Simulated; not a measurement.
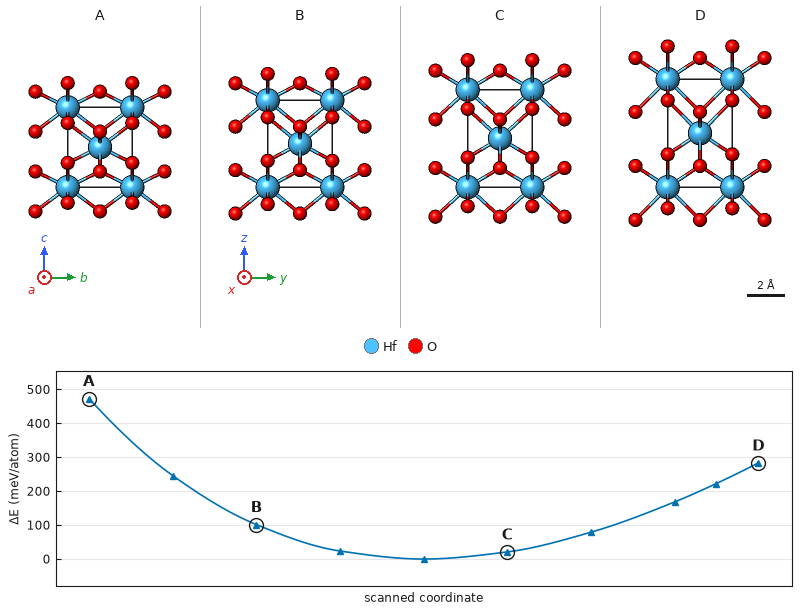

A scan of solid HfO2 (P4_2/nmc) along one coordinate. x, y and z are the Cartesian axes of the input. A ball-and-stick model of the cell of the calculation, seen along the a axis.

Method: DFT r2SCAN, scalar-relativistic, plane waves, PAW. Set-up: plane-wave cutoff 500 eV; k-point mesh 6 × 6 × 6; occupations gaussian; smearing width 0.05 eV; no spin polarisation. Energies (free energies at the smearing named) are counted from the relaxed crystal.

> What is being scanned?

The cell is strained along z alone, with the atoms kept at their fractional coordinates. In the frames the strain is −0.15 (A), −0.075 (B), 0.0375 (C), 0.15 (D). The lowest computed point lies at the strain 0.00 (0 meV/atom). At the ends of the scan the energy is 473 meV/atom (−0.15) and 283 meV/atom (0.15). The distortion keeps the space group P4_2/nmc. At the strain −0.15 the cell of the drawing goes c 5.203 → 4.422 Å.

Timing: 10 of the runs behind this (r2SCAN single point; inputs of 6 atoms) took 12 to 33 s of wall time each (median 28 s), on 1 to 2 threads of Intel Xeon Platinum 8259CL (Skylake/Cascade Lake) or Intel Xeon at 2.5 GHz (Skylake/Cascade Lake). The hosts were shared, and the program was a development build.
